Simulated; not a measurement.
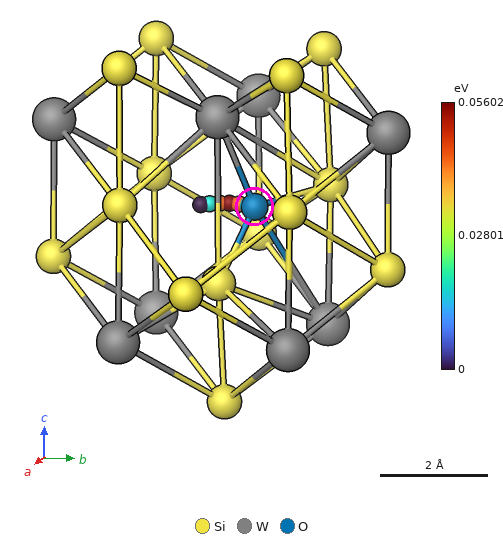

NEB run on a defect cell of composition Si₁₆W₈O (25 atoms in the cell). Images are numbered from 0 (start) to 6 (end). The start is drawn whole; smaller spheres mark the moving atoms (O) in the later images, joined by lines and coloured by the energy of the image relative to the start. The picture is a ball-and-stick view of the atoms within 4.1 Å of the middle of the path, seen slightly off an axis. The moving atom is ringed, with any periodic copies. Bonds to atoms that aren't drawn are left out.

Level of theory: DFT PBE, scalar-relativistic, plane waves, PAW. Settings: plane-wave cutoff 420 eV; k-point mesh 4 × 4 × 3; Gaussian smearing 0.1 eV; 5 movable images; climbing image.

**Describe the path and its energy.**

The O atom travels furthest, 1.04 Å from end to end, along −b, on a path that bends up to 0.16 Å away from the straight line. At the highest image its nearest neighbour (Si) is 1.63 Å away, against 1.61 Å at the start, and the surrounding atoms stand up to 0.09 Å off the mean of their end positions. Breaking: O–Si (1.72 → 2.51 Å). Forming: O–Si (2.51 → 1.72 Å). The two ends have the same energy, and the highest point, image 3, lies 0.056 eV above the start. The band converged in 7 iterations, with a climbing image at the top.

Limits of the set-up: the periodic images lie only 6.5 Å apart, so the values are limited by the cell's size.

Cost: 18 min on 4 threads of Oxide Virtual Turin-like Processor (Zen 5) (shared host), peak memory 4 GiB.
